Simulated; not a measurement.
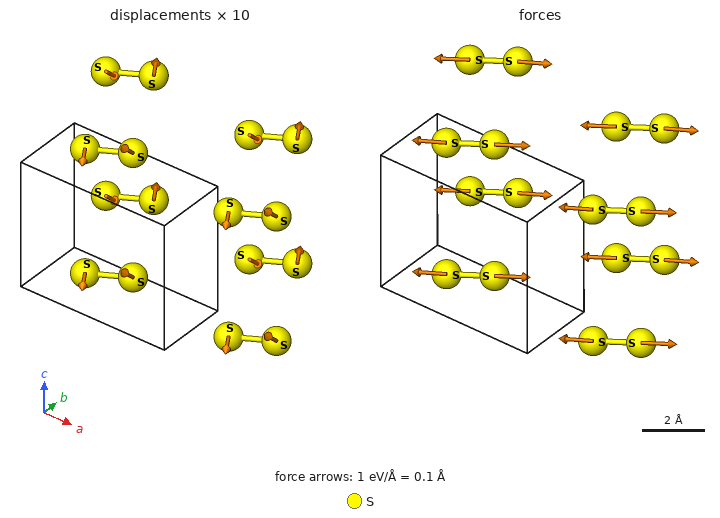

Left: a symmetric starting cell of S (made from another compound by putting S in place of O), with orange arrows for the displacements applied to it (without the part that the change of the cell carries along). Right: the displaced structure with the computed forces. Besides, the cell is strained by +5.8 % along b, +5.6 % along c, +2.0 % along [2 0 1] (volume +14.0 %). A ball-and-stick model of the cell of the calculation, repeated 2 × 1 × 2 with one cell outlined, seen slightly off an axis.

These are results of DFT PBE, scalar-relativistic, plane waves, PAW, not measurements. (plane-wave cutoff 420 eV; k-point mesh 8 × 8 × 8; occupations gaussian; smearing width 0.01 eV; no spin polarisation)

How do the forces relate to the distortion?

Answer. Atoms are displaced by 0.09 Å relative to the cell. No relaxation follows. The starting cell wasn't computed here and needn't be at equilibrium, so pressure and forces aren't due to the change alone. The pressure is 15.0 GPa (not all of it need come from the change, since the unchanged cell can be under pressure at this level too). The principal stresses (compression positive) are 54.0 GPa along [2 0 1], −4.3 GPa along c, −4.7 GPa along b. The largest forces, 12 eV/Å, act on 4 S atoms of the calculation's cell. The forces have little in common with the displacements (cosine −0.22). The space group stays P2/c (No. 13).

Run time: the PBE single point behind this (4 atoms in its input) took 15 s on one thread (processor not recorded). The program was a development build.
